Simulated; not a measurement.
Structure data:

```yaml
crystal:
  lattice:
    - [3.18352, 0.00000, 0.00000]
    - [-1.59176, 2.75701, 0.00000]
    - [0.00000, 0.00000, 15.59453]
  atoms:
    - { symbol: W, position: [0.33333, 0.66667, 0.50000] }
    - { symbol: S, position: [0.66667, 0.33333, 0.40800] }
    - { symbol: S, position: [0.66667, 0.33333, 0.59200] }
```

Give a crystallographic description of this input.

Formula: WS₂. With Z = 1, the cell contains 1 W, 2 S. The polyhedra are WS6 trigonal prisms; they share edges. W is linked to six S in a trigonal prismatic arrangement at 2.33 Å. Each S has three W in a trigonal pyramidal arrangement at 2.33 Å. Some metal-metal contacts may not be counted. The contacts within bonding distance build WS2 layers parallel to (001).

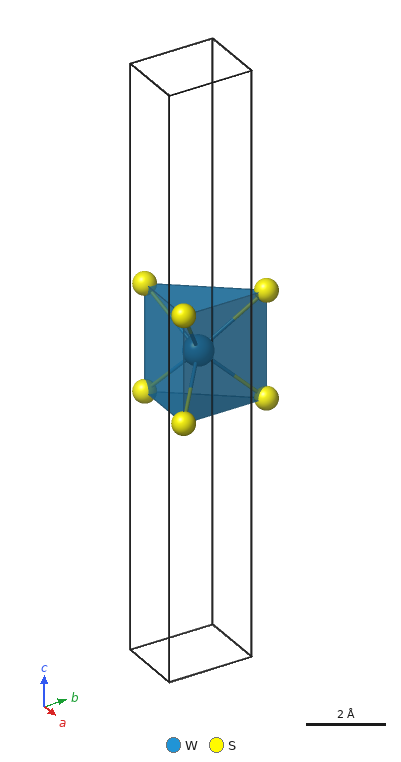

The figure gives a polyhedral picture of the atoms, viewed slightly off an axis. The simulation cell is drawn as a box. Some atoms of the next cells are drawn as well. Colours: tungsten blue, sulfur yellow.

Provenance: a structure listed in the Materials Project. The cell was then strained or its atoms displaced on purpose. It was run through an electronic-structure code as a DFT input.

At this level of theory the cell isn't at rest (forces up to 2.5 eV/Å), so its distances can differ from those at equilibrium, the more so the softer the solid.

Cost: the LDA single point behind this (3 atoms in its input) needed 8.9 s (wall time) on one thread of Intel Xeon at 2.7 GHz, with a peak memory of 0.38 GiB. Launch command: `dft run input.yaml --threads 1 --pin off --max-ram 2560MiB --backend cpu --events-out ev --progress --plain --runs-dir out`. The host was shared with other jobs. The program was a development build.
